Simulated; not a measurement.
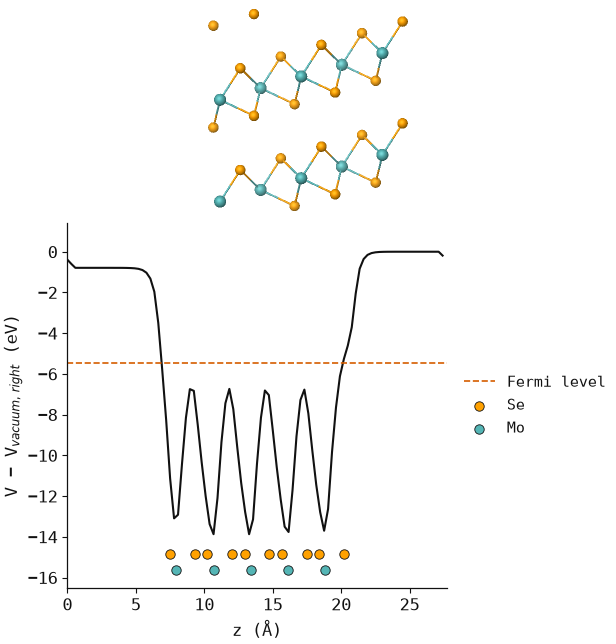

Plane-averaged electrostatic potential energy of an electron across the slab; circles at the bottom mark the heights of the atoms. The structure is drawn too. System: a (012) slab cut from MoSe2 (R3m), unrelaxed, ended by Se planes, 15 atoms in the cell. DFT PBEsol, scalar-relativistic, plane waves, PAW, no spin polarisation, 8×4×1 k mesh, 420 eV cutoff.

The work function is 5.45 eV at the right face and 4.66 eV at the left. The vacuum level is 0.79 eV higher at the right than at the left, so the slab carries a dipole along its normal; the ramp in the vacuum, at or near the edge of the plot, is the dipole correction that keeps each side flat. The outermost atoms are 12.7 Å apart, which leaves 15.0 Å of vacuum in a cell 27.7 Å high.

The atoms aren't at rest in this cell (largest force 3.1 eV/Å), so the relaxed material can differ.

Run time: the PBEsol single point behind this (15 atoms in its input) took 72 s (wall time) on 4 threads of Intel Xeon Platinum 8375C (Ice Lake), with a peak memory of 2.3 GiB. The host was shared with other jobs. The program was a development build.
